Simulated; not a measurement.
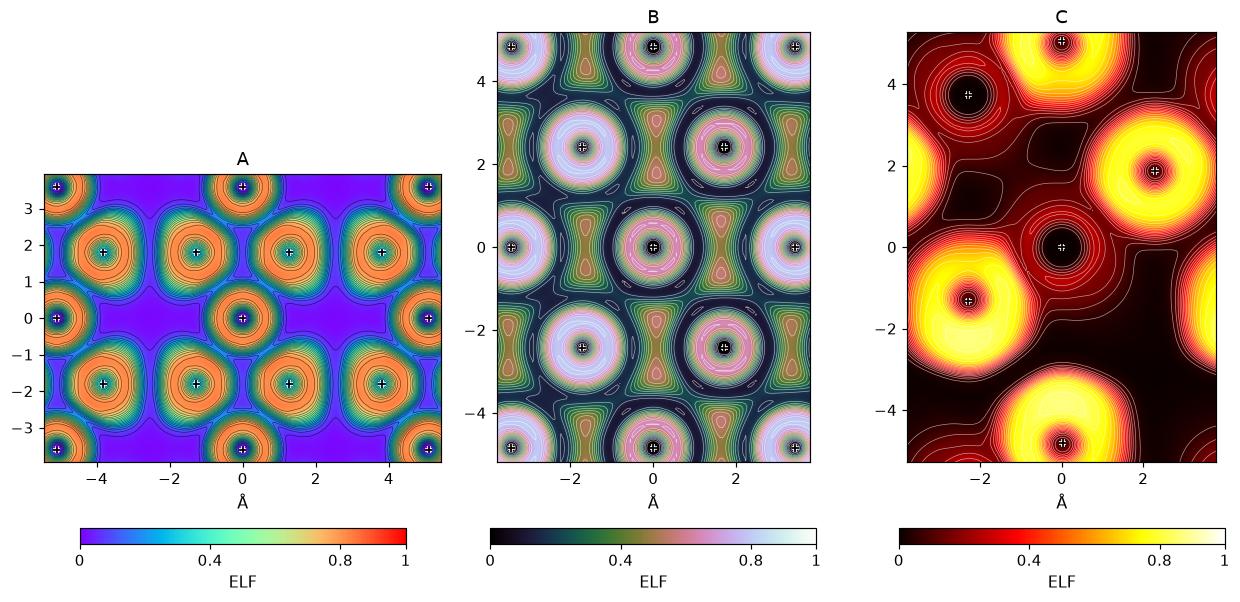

The electron localisation function of 3 systems, each on a plane through atoms (crosses mark nuclei in the plane).

Method: DFT r2SCAN, scalar-relativistic, plane waves, PAW.

System 1: ZrO2, the (101) plane of the conventional cell. Space group Fm-3m; a structure from a database of computed crystals, not necessarily the ambient phase.

```
CELL_PARAMETERS angstrom
5.08916 0.00000 0.00000
0.00000 5.08916 0.00000
0.00000 0.00000 5.08916
ATOMIC_POSITIONS crystal
Zr 0.00000 0.00000 0.00000
Zr 0.50000 0.50000 0.00000
Zr 0.50000 0.00000 0.50000
Zr 0.00000 0.50000 0.50000
O 0.25000 0.25000 0.25000
O 0.75000 0.75000 0.25000
O 0.75000 0.25000 0.75000
O 0.25000 0.75000 0.75000
O 0.75000 0.25000 0.25000
O 0.25000 0.75000 0.25000
O 0.25000 0.25000 0.75000
O 0.75000 0.75000 0.75000
```

System 2: In2Se3, the (010) plane of the standardised cell. Space group P-1; a structure from a database of computed crystals, not necessarily the ambient phase.

```
CELL_PARAMETERS angstrom
-5.95794 -3.44225 0.00164
1.98773 -3.44157 0.00062
0.01517 0.02580 9.86689
ATOMIC_POSITIONS crystal
In 0.66679 0.99907 0.81061
In 0.16679 0.49907 0.81061
In 0.83414 0.50000 0.18939
In 0.33414 0.00000 0.18939
Se 0.50047 0.49953 0.00000
Se 0.00047 0.99953 0.00000
Se 0.66801 0.00049 0.32366
Se 0.16801 0.50049 0.32366
Se 0.83293 0.49858 0.67634
Se 0.33293 0.99858 0.67634
```

System 3: ZrTi, the (101) plane of the conventional cell. Space group Fd-3m; computed without spin polarisation.

```xyz
16
Lattice="6.8489 0.0000 0.0000 0.0000 6.8489 0.0000 0.0000 0.0000 6.8489" Properties=species:S:1:pos:R:3 pbc="T T T"
Ti    1.7122    5.1367    1.7122
Ti    5.1367    5.1367    5.1367
Ti    5.1367    1.7122    1.7122
Ti    1.7122    1.7122    5.1367
Ti    0.0000    3.4245    0.0000
Ti    3.4245    3.4245    3.4245
Ti    3.4245    0.0000    0.0000
Ti    0.0000    0.0000    3.4245
Zr    5.1367    5.1367    1.7122
Zr    1.7122    5.1367    5.1367
Zr    1.7122    1.7122    1.7122
Zr    5.1367    1.7122    5.1367
Zr    3.4245    3.4245    0.0000
Zr    0.0000    3.4245    3.4245
Zr    0.0000    0.0000    0.0000
Zr    3.4245    0.0000    3.4245
```

### Match each panel to its system.

Panel A is system 1, ZrO2: the plane holds Zr and O. Zr–O (2.20 Å): the ELF peaks at about 0.85 in the valence shell of O, 0.6 Å from its nucleus, and drops to about 0.20 between the two atoms: no localised pair shows between them. Panel B is system 3, ZrTi: the plane holds Ti and Zr. Ti–Ti (2.97 Å): the ELF is about 0.20 at the midpoint; no shared electron pair shows on this line. Panel C is system 2, In2Se3: the plane holds In and Se. In–Se (2.65 Å): the ELF is about 0.55 at the midpoint.

Cost: 3 timed runs behind this (r2SCAN cell relaxation; inputs of 3 to 5 atoms) took 9.8 s to 2.9 min of wall time each, on one thread of various AMD EPYC, Arm Neoverse and Intel Xeon processors. Launch command: `dft run input.yaml --threads 1 --pin off --max-ram 2560MiB --backend cpu --events-out ev --progress --plain --runs-dir out`. The hosts were shared, so the times are rough. The program was a development build.
